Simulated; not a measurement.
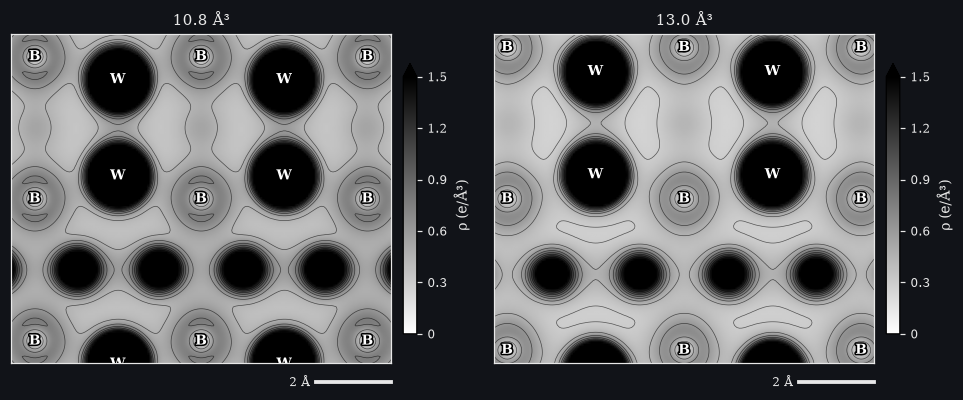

BW₂. The valence electron density of cells scaled evenly to different volumes (given per atom above each panel), on the (110) plane of each (indices in the axes of the cell below), at one length scale and on one colour scale.

Method: DFT r2SCAN, scalar-relativistic, plane waves, PAW.

Core electrons are frozen (PAW), and the valence fields are smoothed inside the atomic spheres.

The largest cell:

```
B W
1.0
    -2.83456    2.83456    2.42667
     2.83456   -2.83456    2.42667
     2.83456    2.83456   -2.42667
B W
2 4
Direct
  0.25000 0.25000 0.00000
  0.75000 0.75000 0.00000
  0.67034 0.17034 0.84067
  0.17034 0.32966 0.50000
  0.32966 0.82966 0.15933
  0.82966 0.67034 0.50000
```

| volume (Å³/atom) | B–W contact in the plane (Å) | ρ at its midpoint (e/Å³) | pressure (GPa) | 
| --- | --- | --- | --- |
| 10.79 | 2.284 | 0.531 | 57.4 | 
| 12.26 | 2.383 | ? | ? | 
| 13.00 | 2.428 | 0.415 | −17.9 | 

> What values belong in the row with question marks?

Over the known rows ln ρ falls by 1.71 per Å of B–W distance (the line through the two), which gives 0.448 e/Å³ at 2.383 Å; the calculation gives 0.447 e/Å³. For the pressure, a straight line in volume between the neighbouring rows gives 7.3 GPa; the calculation gives 0.0, lower because pressure rises ever faster on compression.

Wall time of the runs with 6 atoms in the input: r2SCAN fixed-volume relaxation (2 runs), 2.6 to 2.7 min each; r2SCAN single point, 3.5 min. They ran on one thread of Arm Neoverse V1. Launch command: `dft run input.yaml --threads 1 --pin off --max-ram 2560MiB --backend cpu --events-out ev --progress --plain --runs-dir out`. Each time covers all that its run computed. The hosts were shared, and the program was a development build.
